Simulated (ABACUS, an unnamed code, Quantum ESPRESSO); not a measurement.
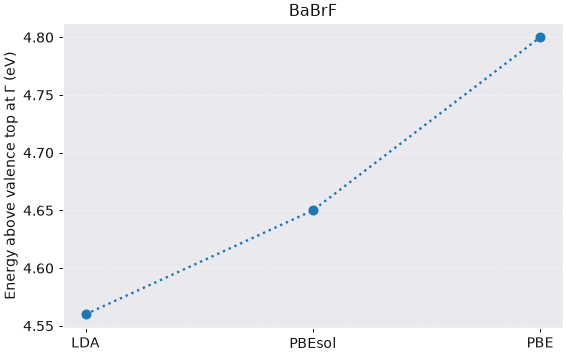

Lowest conduction level at Γ, counted from the valence-band top at Γ, by several methods on one cell of BaBrF, space group P4/nmm, 6 atoms in the cell; a = 4.416 Å, c = 7.289 Å (tetragonal axes). All runs are without spin-orbit coupling and carry no moments. The cell is at 5 GPa in PBE.

```csv
method,program,Γ (eV)
LDA,Quantum ESPRESSO,4.56
PBEsol,unnamed-code LAPW,4.65
PBE,unnamed code,4.80
```

### Estimate the r2SCAN values. It was run as: r2SCAN, SG15 ONCV 1.2 PBE, 4×4×3 k mesh, 1320 eV cutoff, Fermi-Dirac smearing of 0.05 eV (ABACUS).

A meta-GGA of this kind opens the gap over the LDA and GGA values shown, the highest of which is 4.80 eV (PBE) at Γ. r2SCAN gives 5.29 eV at Γ, which is +0.49 eV from PBE at Γ.

### How do the methods rank at Γ?

From low to high: LDA 4.56, PBEsol 4.65, PBE 4.80, r2SCAN 5.29 eV. Too close to rank are LDA against PBEsol (different programs, potentials and cutoffs).

Settings. LDA: GBRV 1.5 LDA, 6×6×4 k mesh, 612 eV cutoff, Fermi-Dirac smearing of 0.05 eV (Quantum ESPRESSO). PBEsol: all-electron LAPW, 6×6×4 k mesh, Fermi-Dirac smearing of 0.05 eV (unnamed code). PBE: unnamed-code PAW, 5×5×3 k mesh, 420 eV cutoff, Fermi-Dirac smearing of 0.05 eV (unnamed code).

The runs come from different programs and meshes, which adds differences of its own. Spin-orbit coupling is left out, which matters for Br. LDA, GGA and most meta-GGA functionals understate gaps. r2SCAN: the potentials were made for another functional.

Wall-clock times with 6 atoms in the input: PBE single point in the unnamed code, 2.7 s on one thread; PBEsol single point in the unnamed code, 17 s on 4 threads. Each time covers all that its run computed. The hosts were shared, and the unnamed code was a development build. The version of Quantum ESPRESSO was 7.5.
